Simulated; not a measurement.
# Calculations on Si₃₁S

### Relaxation

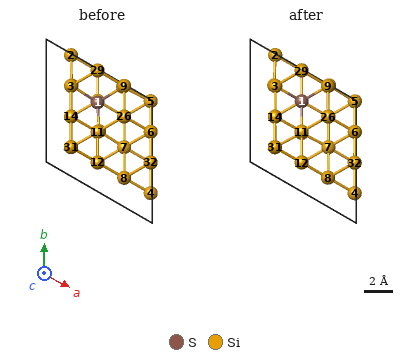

The structure of a defect cell of composition Si$_{31}$S before (left) and after (right) a relaxation, at one scale.

The picture is a ball-and-stick view of the cell of the calculation (origin shifted), seen along the c axis.

Case: S on a Si site (a), charge +0, atoms relaxed at the host's cell.

Method: DFT PBEsol, scalar-relativistic, plane waves, PAW. Set-up: plane-wave cutoff 420 eV; k-point mesh 3 × 3 × 3; occupations gaussian; smearing width 0.02 eV; no spin polarisation; atoms relaxed in a fixed cell; force threshold 0.025 eV/Å; at most 45 steps.

**Summarise the run.**

The atom that moves furthest is a Si atom (0.21 Å along [−2 −3 0]). By element the largest moves are Si 0.21 Å, S 0.09 Å. The cell stays as it was. Near-neighbour distances that change, for instance: S–Si 2.187 → 2.437 Å, S–Si 2.317 → 2.437 Å, Si–Si 2.459 → 2.341 Å, Si–Si 2.437 → 2.341 Å. Bond angles that change, for instance: S–Si–Si 115.9° → 107.1°, Si–Si–Si 103.4° → 111.8°, Si–Si–Si 105.4° → 111.7°. Over 3 accepted moves (4 points after the start) the energy falls by 0.486 eV per cell of the calculation. Largest force component: 2.4 eV/Å at the start, 0.0047 eV/Å at the end. 1 step only repeated the SCF at the same geometry. The run took 3 min on 4 threads of Arm Neoverse V1, with other jobs on the host, peak memory 1.8 GiB.

### Relaxation

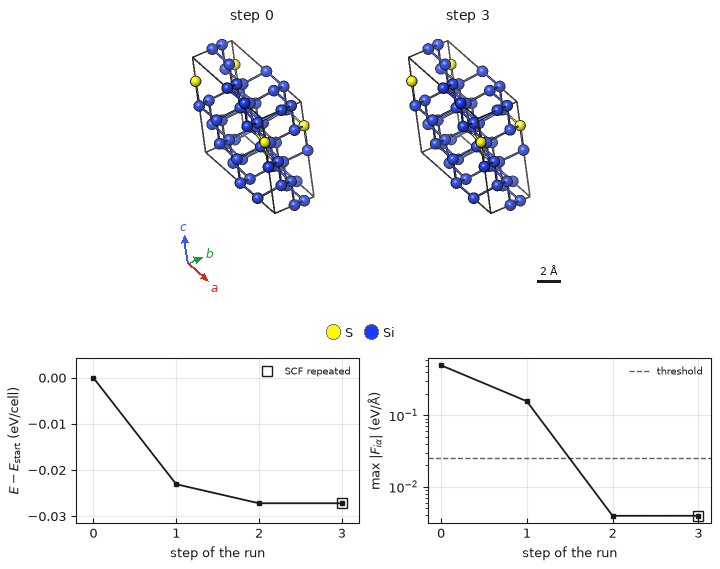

First and last geometry of a relaxation of a defect cell of composition Si31S (cell charge +1), with the history of the run. A ball-and-stick model of the cell of the calculation, seen slightly off an axis.

Case: S on a Si site (a), charge +1, atoms relaxed at the host's cell.

Computed with an electronic-structure code, DFT PBEsol, scalar-relativistic, plane waves, PAW.

The input:
```yaml
crystal:
  lattice:
    - [-5.4338342048, 5.4338342048, -5.4338342048]
    - [-5.4338342048, -5.4338342048, 5.4338342048]
    - [5.4338342048, 5.4338342048, 5.4338342048]
  atoms:
    - { symbol: S, position: [3.0281e-06, -0.003384698, 0.7482645801], spin: 0.2 }
    - { symbol: Si, position: [0.7525150116, 0.2521463507, 0.7495868685] }
    - { symbol: Si, position: [0.7526476068, -3.64726e-05, 0.0018853286] }
    - { symbol: Si, position: [0.5002014694, 0.4999738514, 0.7494724487] }
    - { symbol: Si, position: [0.5001023052, 0.24763409, -0.0027765554] }
    - { symbol: Si, position: [0.5001808615, -3.07877e-05, 0.2494544325] }
    - { symbol: Si, position: [0.2525136321, 0.7521485791, 0.7495758846] }
    - { symbol: Si, position: [0.2479818638, 0.4997760075, -0.0026530601] }
    - { symbol: Si, position: [0.2480075266, 0.2476541198, 0.2496336767] }
    - { symbol: Si, position: [0.2525069453, -0.0001078838, 0.5019647825] }
    - { symbol: Si, position: [0.0002743053, 0.7522903414, 0.0017800552] }
    - { symbol: Si, position: [0.0002086188, 0.4999452427, 0.2494804241] }
    - { symbol: Si, position: [0.0001959904, 0.2521225425, 0.5018616966] }
    - { symbol: Si, position: [0.7480177681, 0.747662822, 0.2496175468] }
    - { symbol: Si, position: [0.7481977203, 0.5000885749, 0.4974693596] }
    - { symbol: Si, position: [0.5004105675, 0.7478484686, 0.4973637827] }
    - { symbol: Si, position: [0.0005303969, 0.0008674469, 0.4882535726], spin: 0.2 }
    - { symbol: Si, position: [0.7501558035, 0.2514065261, 0.4995331722] }
    - { symbol: Si, position: [0.7427580067, 0.0016002792, 0.750891305], spin: 0.2 }
    - { symbol: Si, position: [0.4988024126, 0.4984922488, 0.4980156584] }
    - { symbol: Si, position: [0.5018004369, 0.2500512512, 0.7495720323] }
    - { symbol: Si, position: [0.5018497371, -4.74836e-05, -0.0004945389] }
    - { symbol: Si, position: [0.2517775433, 0.7498152291, 0.4995284885] }
    - { symbol: Si, position: [0.250247529, 0.5014029507, 0.7496132707] }
    - { symbol: Si, position: [0.2557197051, 0.2550254889, 0.0072745855], spin: 0.2 }
    - { symbol: Si, position: [0.2502726874, -6.75563e-05, 0.2512337091] }
    - { symbol: Si, position: [0.0048050404, 0.7449879077, 0.7490915206], spin: 0.2 }
    - { symbol: Si, position: [0.0002616234, 0.5015205284, -0.0004746771] }
    - { symbol: Si, position: [0.0003131407, 0.2500532958, 0.2511921451] }
    - { symbol: Si, position: [0.7501802891, 0.7498415886, 0.001068566] }
    - { symbol: Si, position: [0.7486784299, 0.4983303856, 0.248008365] }
    - { symbol: Si, position: [0.4987369554, 0.7484909805, 0.2479950265] }
  host:
    lattice:
      - [0.0, 2.7169171024, 2.7169171024]
      - [2.7169171024, 0.0, 2.7169171024]
      - [2.7169171024, 2.7169171024, 0.0]
    atoms:
      - { symbol: Si, position: [0.75, 0.75, 0.75] }
      - { symbol: Si, position: [0.5, 0.5, 0.5] }
total_charge: 1
basis:
  ecutwfc: 420
  xc_grid: 2
kpoints:
  mp_grid: { grid: [3, 3, 3], shift: [0.0, 0.0, 0.0] }
hamiltonian:
  xc: pbesol
scf:
  occupations: { method: gaussian, width: 0.02 }
output:
  forces: true
  stress: false
  eigenvalues: true
  populations: true
  charged_corrections:
    defect_position: [0.0, 0.0, 0.75]
    epsilon: [[13.2922, 0.0, 0.0], [0.0, 13.2922, 0.0], [0.0, 0.0, 13.2922]]
  write_density: true
  write_potential: true
  elf: true
  volumetric_format: npy
magnetization:
  spin_polarized: true
relax:
  adjacent_minimum: "off"
  f_tol: 0.025
  max_steps: 45
```

Run as
```bash
dft run input.yaml --threads 4 --pin off --max-ram 8192MiB --backend cpu --events-out ev --progress --plain --runs-dir out
```

Question: What do the curves and the structures tell?

Answer: It converged. Si27 moves most: 0.042 Å roughly along [−2 −1 0]. Largest moves by element: Si 0.042 Å, S 0.028 Å. The lattice vectors keep their values. Near-neighbour distances that change, for instance: Si7–Si27 2.308 → 2.348 Å, S1–Si17 2.462 → 2.424 Å, S1–Si27 2.386 → 2.423 Å, Si11–Si27 2.371 → 2.348 Å. The energy falls by 27.2 meV per cell of the calculation in 2 accepted moves (3 points after the start). The largest force component goes from 0.5 to 0.0039 eV/Å. 1 step only repeated the SCF at the same geometry. The run took 6.7 min on 4 threads of Arm Neoverse V1, with other jobs on the host, peak memory 2.3 GiB.

Limits of the set-up: the cell is charged, on a uniform background, and energies carry no finite-size correction.

### Defect

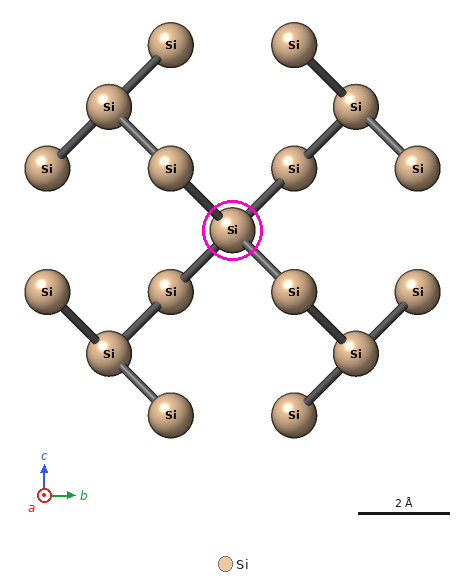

Perfect Si. Style: ball-and-stick. Shown: the atoms within 4.6 Å of one point, in a slice 3.4 Å thick across the line of sight, along the a axis.

All numbers below come from DFT PBEsol, scalar-relativistic, plane waves, PAW. Set-up: plane-wave cutoff 420 eV; k-point mesh 3 × 3 × 3; occupations gaussian; smearing width 0.02 eV; no spin polarisation. The cell is small and the k-mesh coarse, so the numbers are rough. The axes drawn are those of the host's conventional cell.

A silicon atom is replaced by sulfur at the ringed place, in charge state 0. The supercell has 32 sites, and the atoms are relaxed at the host's cell.

Q: Predict the relaxed surroundings of the defect.

A: In the host the Si atom has 4 Si at 2.35 Å; the S atom ends with 4 Si at 2.44 Å. Of the host's atoms, a silicon atom moves furthest from its site, by 0.08 Å.

The relaxed defect, seen from the same direction:

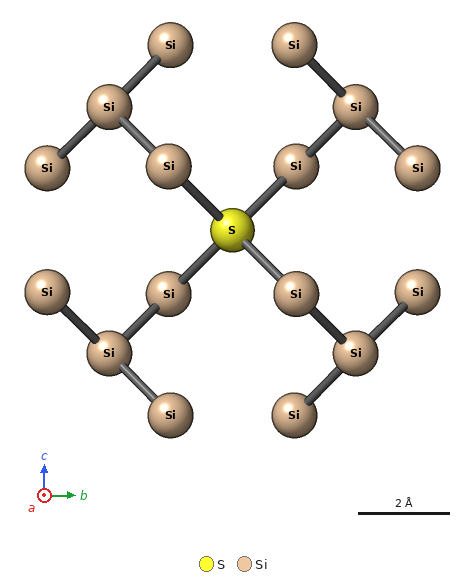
